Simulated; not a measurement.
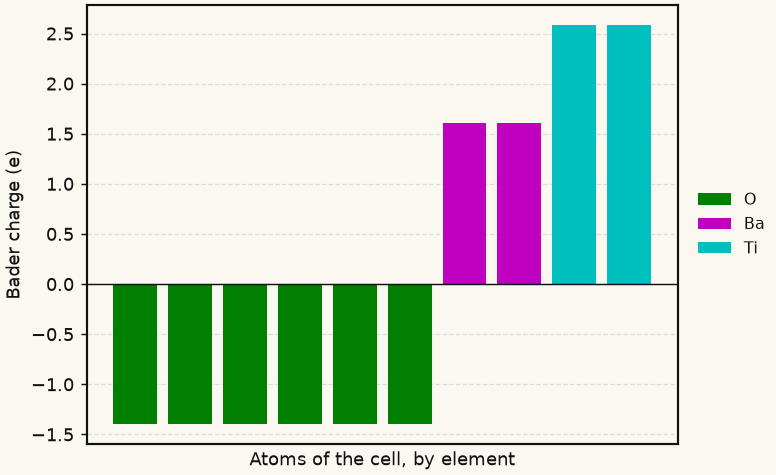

Bader charges of the atoms (positive: electrons lost).

Structure: BaTiO$_{3}$, space group R3m (No. 160), 10 atoms in the cell, a database entry, rescaled.

Method: DFT with r2SCAN, PAW plane waves, Ueff = 4.94 eV on Ti d; Ueff = 3.54 eV on O p, no spin polarisation, 6×6×6 k mesh, 500 eV cutoff.

> What are the charges by element?

The Bader charges are Ti +2.58 e, Ba +1.61 e and O −1.40 e. Summed over the cell, Ti gives up most (5.2 e) and O takes most (8.4 e).

The atoms aren't at rest in this cell (largest force 1.0 eV/Å), so the relaxed material can differ.

Time and hardware: the run behind this (10 atoms in its input) took 3.1 min of wall time on one thread (processor not recorded). The program was a development build.
